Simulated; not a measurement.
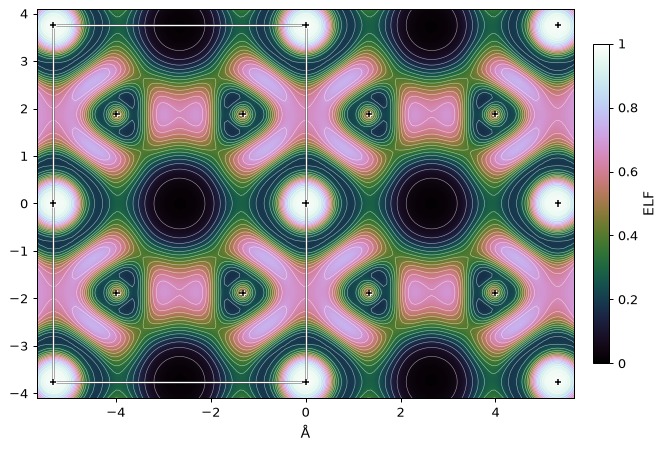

The ELF on a plane through atoms (crosses mark nuclei in the plane).

The calculation used DFT PBEsol, scalar-relativistic, plane waves, PAW.

Candidates:
A. CoSi2, a = 5.31 Å, b = 5.31 Å, c = 5.31 Å, α = 90.00°, β = 90.00°, γ = 90.00°. Space group Fm-3m; computed without spin polarisation.
B. TiAl, a = 2.80 Å, b = 2.80 Å, c = 4.03 Å, α = 90.00°, β = 90.00°, γ = 90.06°. Space group P4/mmm; a cell that goes back to a database of computed crystals (as listed there, or changed since), not necessarily the ambient phase; computed without spin polarisation.
C. InGaAs2, a = 4.14 Å, b = 7.21 Å, c = 7.21 Å, α = 109.87°, β = 90.00°, γ = 90.00°. Space group P-4m2; a cell that goes back to a database of computed crystals (as listed there, or changed since), not necessarily the ambient phase.

Q: Which system is this?

A: Candidate A: CoSi2 on the (110) plane of the conventional cell, which holds Co and Si. Co–Si (2.30 Å): the ELF peaks at about 0.75 in the valence shell of Si, 0.9 Å from its nucleus, and is about 0.50 at the midpoint.

Wall times: PBEsol single point (8 atoms), 2.4 min; PBEsol cell relaxation (2 runs, 2 to 3 atoms), 44 s to 7.2 min each. They ran on one thread of AMD EPYC 7R43 (Zen 3) or Arm Neoverse V2. The times give a sense of scale, and aren't a controlled comparison. The hosts were shared, so the times are rough. The program was a development build.
